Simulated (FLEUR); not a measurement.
**Cu$_{3}$N: 5 runs along one coordinate**

System: Cu$_{3}$N (Pm-3m, 4 atoms in the cell).
Method: Kohn-Sham DFT of a periodic cell, LDA, all-electron, no spin polarisation (FLEUR MaX-R8.1 (later development tree)).

The 5 runs differ only in the geometry, by an even scaling of the cell at fixed fractional positions. The structure derives from an entry of the Crystallography Open Database.

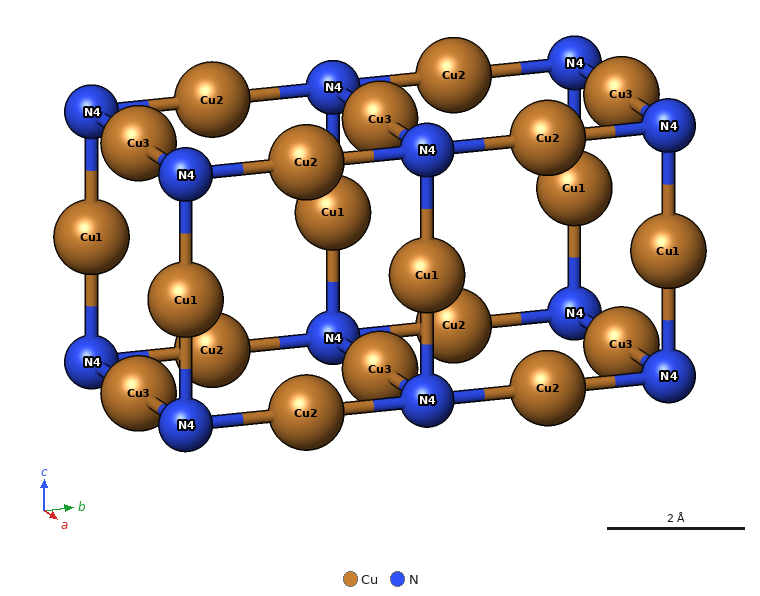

Figure 1. The structure of run 3 (ball-and-stick view of the cell of the calculation, repeated 1 × 2 × 1, seen slightly off an axis; atoms are numbered from 1 in the order of the input).

**Input of run 3**
```
<?xml version="1.0" encoding="UTF-8" standalone="no"?>
<fleurInput fleurInputVersion="0.39">
   <comment>
      Cu3N                                                                                                
   </comment>
   <calculationSetup>
      <cutoffs Kmax="5.36" Gmax="16.6" GmaxXC="16.6" numbands="0"/>
      <scfLoop itmax="60" minDistance="0.00001" maxIterBroyd="15" imix="Anderson" alpha="0.05" precondParam="0.0" spinf="2.0" sdNocoIR="T"/>
      <coreElectrons ctail="T" frcor="F" kcrel="0" coretail_lmax="0"/>
      <xcFunctional name="vwn" relativisticCorrections="F"/>
      <magnetism jspins="1"/>
      <soc l_soc="F" theta="0.0" phi="0.0" spav="F"/>
      <expertModes spex="0" secvar="F"/>
      <geometryOptimization l_f="F" forcealpha="1.0" forcemix="BFGS" epsdisp="0.00001" epsforce="0.00001"/>
      <ldaU l_linMix="F" mixParam="0.05" spinf="1.0"/>
   </calculationSetup>
   <cell>
      <bzIntegration valenceElectrons="62.0" mode="hist" fermiSmearingEnergy="0.00183747">
         <kPointListSelection listName="default-1"/>
         <!-- k-points included here -->
         <xi:include xmlns:xi="http://www.w3.org/2001/XInclude" href="kpts.xml"> </xi:include>
      </bzIntegration>
      <!-- symmetry operations included here -->
      <xi:include xmlns:xi="http://www.w3.org/2001/XInclude" href="sym.xml"> </xi:include>
      <bulkLattice scale="1.0000000000">
         <bravaisMatrix>
            <row-1>    7.1941873563521996     0.0000000000000000     0.0000000000000000</row-1>
            <row-2>    0.0000000000000000     7.1941873563521996     0.0000000000000000</row-2>
            <row-3>    0.0000000000000000     0.0000000000000000     7.1941873563521996</row-3>
         </bravaisMatrix>
      </bulkLattice>
   </cell>
   <atomSpecies>
      <species name="Copper (Cu)" element="Cu" atomicNumber="29">
         <mtSphere radius="1.83" gridPoints="625" logIncrement="0.019"/>
         <atomicCutoffs lmax="8" lnonsphr="6"/>
         <electronConfig flipSpins="F">
            <coreConfig>(1s1/2) (2s1/2) (2p1/2) (2p3/2)</coreConfig>
            <valenceConfig>(3s1/2) (3p1/2) (3p3/2) (4s1/2) (3d3/2) (3d5/2)</valenceConfig>
            <stateOccupation state="(4s1/2)" spinUp="0.500000" spinDown="0.500000"/>
         </electronConfig>
         <energyParameters s="4" p="4" d="3" f="4"/>
         <lo type="SCLO" l="0" n="3" eDeriv="0"/>
         <lo type="SCLO" l="1" n="3" eDeriv="0"/>
         <lo type="SCLO" l="1" n="3" eDeriv="1"/>
         <lo type="SCLO" l="2" n="3" eDeriv="2"/>
         <lo type="SCLO" l="3" n="4" eDeriv="2"/>
      </species>
      <species name="Nitrogen (N)" element="N" atomicNumber="7">
         <mtSphere radius="1.4" gridPoints="477" logIncrement="0.022"/>
         <atomicCutoffs lmax="8" lnonsphr="6"/>
         <electronConfig flipSpins="F">
            <coreConfig>(1s1/2)</coreConfig>
            <valenceConfig>(2s1/2) (2p1/2) (2p3/2)</valenceConfig>
            <stateOccupation state="(2p1/2)" spinUp="0.500000" spinDown="0.500000"/>
            <stateOccupation state="(2p3/2)" spinUp="1.000000" spinDown="1.000000"/>
         </electronConfig>
         <energyParameters s="2" p="2" d="3" f="4"/>
         <lo type="SCLO" l="0" n="2" eDeriv="2"/>
         <lo type="SCLO" l="1" n="2" eDeriv="2"/>
         <lo type="SCLO" l="2" n="3" eDeriv="2"/>
      </species>
   </atomSpecies>
   <atomGroups>
      <atomGroup species="Copper (Cu)">
         <relPos label="                   1">.0000000000 .0000000000 1.000/2.000</relPos>
         <relPos label="                   2">.0000000000 1.000/2.000 .0000000000</relPos>
         <relPos label="                   3">1.000/2.000 .0000000000 .0000000000</relPos>
         <force calculate="T" relaxXYZ="TTT"/>
      </atomGroup>
      <atomGroup species="Nitrogen (N)">
         <relPos label="                   4">.0000000000 .0000000000 .0000000000</relPos>
         <force calculate="T" relaxXYZ="TTT"/>
      </atomGroup>
   </atomGroups>
   <output dos="F" band="F" slice="F">
      <checks vchk="F" cdinf="F"/>
      <bandDOS minEnergy="-.5*Htr" maxEnergy="0.5*Htr" sigma="0.015" storeEVData="T"/>
      <vacuumDOS vacdos="F" integ="F" star="F" nstars="0" locx1="0.0" locy1="0.0" locx2="0.0" locy2="0.0" nstm="0" tworkf="0.0"/>
      <unfoldingBand unfoldBand="F" supercellX="1" supercellY="1" supercellZ="1"/>
      <plotting iplot="0" polar="F">
         <plot TwoD="T" vec1="  1.0  0.0  0.0" vec2="  0.0  1.0  0.0" vec3="  0.0  0.0  1.0" zero="  0.0  0.0  0.0" file="plot"/>
      </plotting>
      <chargeDensitySlicing numkpt="0" minEigenval="0.0" maxEigenval="0.0" nnne="0" pallst="F"/>
      <specialOutput eonly="F"/>
      <moessbauerParams electricFieldGradient="T" isomerShift="T" coreHyperfine="T" valenceHyperfine="T"/>
      <magneticCircularDichroism mcd="F" energyLo="-10.0" energyUp="0.0"/>
   </output>
  <!-- We include the file relax.xml here to enable relaxations (see documentation) -->
  <xi:include xmlns:xi="http://www.w3.org/2001/XInclude" href="relax.xml"> <xi:fallback/> </xi:include>
</fleurInput>
```

Command:
```bash
inpgen -f crystal.txt -profile fastHighL; fleur_MPI
```

Run 4 has the same physical settings and fractional positions; its lattice vectors (Å) are:
```
   3.857098    0.000000    0.000000
   0.000000    3.857098    0.000000
   0.000000    0.000000    3.857098
```

**Results, with one run withheld**

```tsv
run	volume per atom (Å³)	free energy per atom, from the lowest run given (meV)	gap on the mesh (eV)
1	12.966	0.00	0.89
2	13.242	4.31	0.93
3	13.794	26.53	0.99
4	14.346	?	?
5	14.622	86.55	1.08
```

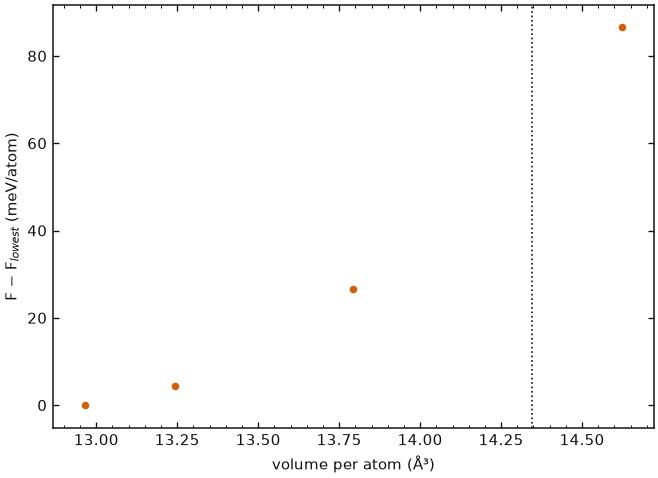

Figure 2. Free energy per atom of the runs given; the dotted line marks run 4.

What should run 4 give?

A quadratic polynomial in V^(−2/3) (the Birch–Murnaghan form), fitted to the 4 runs given, misses them by at most 0.07 meV per atom. With x = V^(−2/3) − 0.17524 Å⁻², it reads F = 18.305 − 5404.4 x + 3.9014e+05 x² (meV per atom). At run 4 it gives 63.43 meV per atom, and the run itself gives 63.42. The fit has no minimum inside this range. The gap on the mesh goes, without turning, from 0.89 eV in run 1 to 1.08 eV in run 5; run 4 has 1.05 eV. These are gaps of this functional on this mesh, which can miss the band edges; they aren't the measured gap.

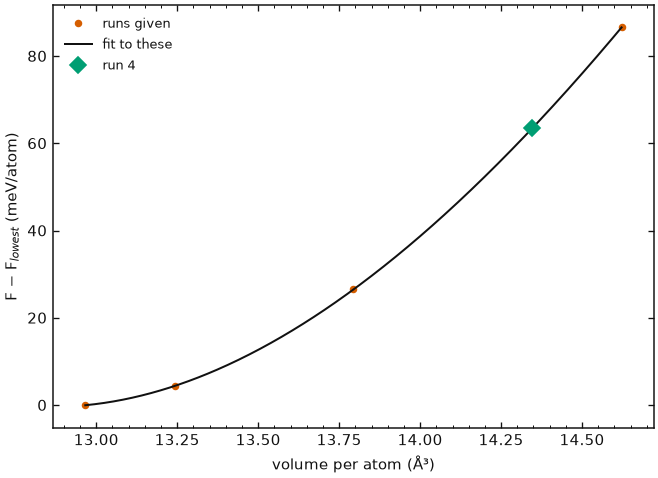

Figure 3. The fit and the withheld run.

**Output (run 4)**
```
Welcome to FLEUR        (www.flapw.de)
      MaX-Release 8.1          (www.max-centre.eu)

 ========== k-point set info ==========
 Selected k-point list: default-1
 k-point list type: mesh
 7 x 7 x 7
 Number of k points: 20

 ------------Calculation Setup---------------------------
 Number of MPI-tasks      :            1
 Number of PE/node        :            1
 Number of OMP-threads    :            1
 Most efficient MPI parallelization for:
           1           2           4           5          10          20
 Additional eigenvalue parallelization possible
 Number of basis functions:         1161
 Approximate size of matrices (H+S) per k-point:         0.020 GB
 --------------------------------------------------------

 Iteration:     1   Distance:      36.37761118 me/bohr^3

 Iteration:     2   Distance:      26.10749628 me/bohr^3

 Iteration:     3   Distance:      10.44053165 me/bohr^3

 Iteration:     4   Distance:       8.78027436 me/bohr^3

 Iteration:     5   Distance:       6.44521441 me/bohr^3

 Iteration:     6   Distance:       1.04434296 me/bohr^3

 Iteration:     7   Distance:       1.33480887 me/bohr^3

 Iteration:     8   Distance:       0.12847206 me/bohr^3

 Iteration:     9   Distance:       0.07011809 me/bohr^3

 Iteration:    10   Distance:       0.03479773 me/bohr^3

 Iteration:    11   Distance:       0.01884631 me/bohr^3

 Iteration:    12   Distance:       0.00238069 me/bohr^3

 Iteration:    13   Distance:       0.00231657 me/bohr^3

 Iteration:    14   Distance:       0.00005707 me/bohr^3

 Iteration:    15   Distance:       0.00010190 me/bohr^3

 Iteration:    16   Distance:       0.00007541 me/bohr^3

 Iteration:    17   Distance:       0.00003709 me/bohr^3

 Iteration:    18   Distance:       0.00000705 me/bohr^3

 ********************************************************************
 Run finished successfully
 Stop message:
   all done
 ********************************************************************
```

Timing: 5 timed runs behind this (LDA equation of state; inputs of 4 atoms) needed 2.1 to 2.8 min of wall time each (median 2.4 min), on one thread of Arm Neoverse V2. The hosts were shared with other jobs.
